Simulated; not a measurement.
Read the following structure.

```
Sn O
1.0
     3.80799    0.00000    0.00000
     0.00000    3.80799    0.00000
     0.00000    0.00000   11.87292
Sn O
4 4
Direct
  0.50000 0.00000 0.30450
  0.50000 0.00000 0.88873
  0.00000 0.50000 0.69550
  0.00000 0.50000 0.11127
  0.00000 0.00000 0.79206
  0.00000 0.00000 0.20794
  0.50000 0.50000 0.20794
  0.50000 0.50000 0.79206
```

### What does this file describe?

The material is SnO. It is primitive tetragonal, space group P4/nmm (No. 129). Cell content 4 Sn, 4 O; Z = 4. Sn is linked to four O at 2.22 Å. Each O atom is coordinated by four Sn in a distorted tetrahedral arrangement at 2.22 Å. The contacts within bonding distance build SnO layers parallel to (001).

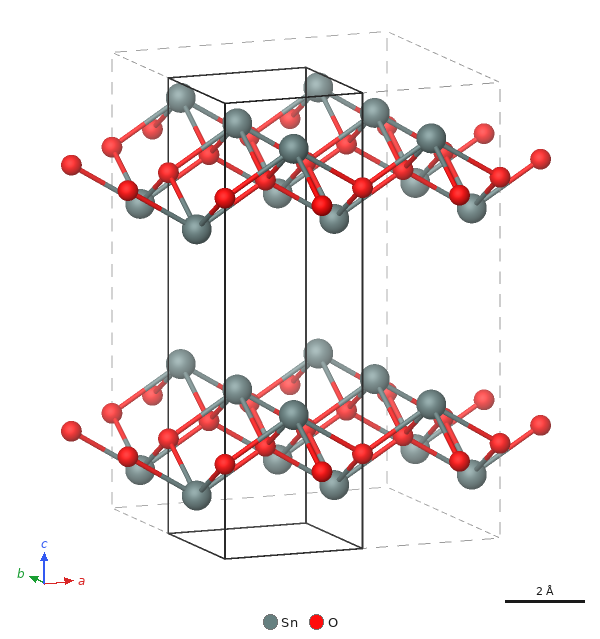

The figure gives a ball-and-stick picture of the atoms, viewed slightly off an axis. The picture spans 2×2×1 cells, one conventional unit cell being drawn with solid lines. Some atoms of the next cells are drawn as well.

Provenance: a structure listed in the Materials Project. The crystal was then opened or pressed together across a cut. It went into a calculation with the program.

Run time: the r2SCAN single point behind this (8 atoms in its input) took 11 s (wall time) on 2 threads of AMD EPYC 9R45 (Zen 5), with a peak memory of 1.1 GiB. Launch command: `dft run input.yaml --threads 2 --pin off --max-ram 5120MiB --backend cpu --events-out ev --progress --plain --runs-dir out`. The host was shared, and the program was a development build.
